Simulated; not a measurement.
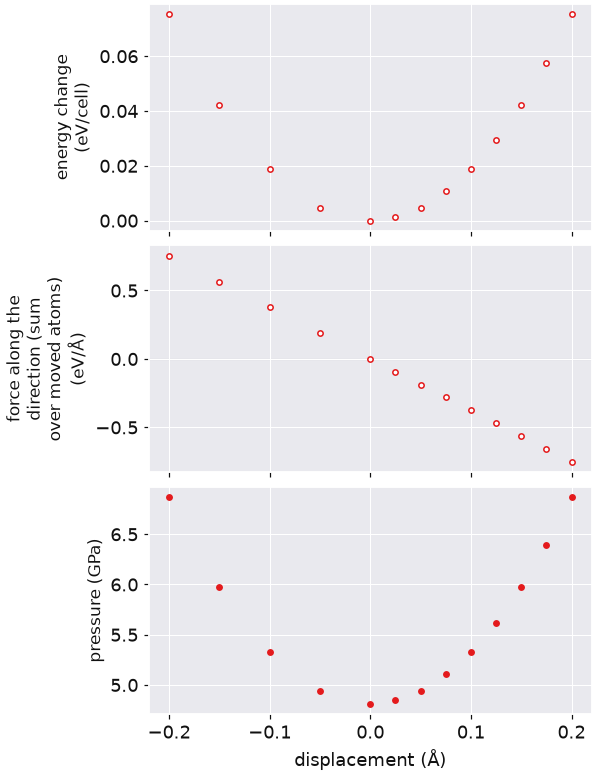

Caption: Energy change, force along the direction (sum over moved atoms) and pressure against displacement for ZnAu, space group Pm-3m (No. 221).

The points at displacement −0.15, −0.05, 0.1 and 0.2 follow from computed ones by symmetry.

The energy rises on both sides of the starting structure, which is therefore a minimum along this path. The energy change is 0.0753 eV/cell at displacement −0.200 Å and 0.0753 eV/cell at 0.200 Å; the lowest computed point is at displacement 0.000 Å (0.0000 eV/cell), and no other minimum shows. The force along the direction (sum over moved atoms) falls from 0.75 eV/Å at displacement −0.200 Å to −0.75 eV/Å at 0.200 Å, and changes sign near 0.000 Å. The pressure goes from 6.868 GPa at displacement −0.200 Å to 6.868 GPa at 0.200 Å, not monotonically, with a low of 4.814 GPa at 0.000 Å. The harmonic force constant k (E = k x²/2 near the start) is 3.75 eV/Å².

Computed with an electronic-structure code: all atoms of one element of a crystal moved along a line, all else fixed, by plane-wave density functional theory with PAW datasets, free energies less that of the undisturbed cell, pressure positive in compression; scalar-relativistic. Level: PBE, no spin polarisation.

| setting | value |
| --- | --- |
| wave cutoff | 420 eV |
| k mesh | 16×16×16 |
| occupations | Gaussian |
| smearing width | 0.15 eV |
| k shift | (0, 0, 0) (mesh steps) |
| start | as given |
| moved element | Zn |
| direction | (0, 0, 1) (Cartesian unit vector) |

Starting cell:
```yaml
crystal:
  lattice:
    - [3.14700, 0.00000, 0.00000]
    - [0.00000, 3.14700, 0.00000]
    - [0.00000, 0.00000, 3.14700]
  atoms:
    - { symbol: Zn, position: [0.50000, 0.50000, 0.50000] }
    - { symbol: Au, position: [0.00000, 0.00000, 0.00000] }
```

Limits of the calculation: reference crystal is not relaxed.

Cost: 9 of the runs behind this (PBE single point; inputs of 2 atoms) took 4.5 to 28 s of wall time each (median 19 s), on one thread of Arm Neoverse V2. Launch command: `dft run input.yaml --threads 1 --pin off --max-ram 2560MiB --backend cpu --events-out ev --progress --plain --runs-dir out`. The hosts were shared, so the times are rough. The program was a development build.
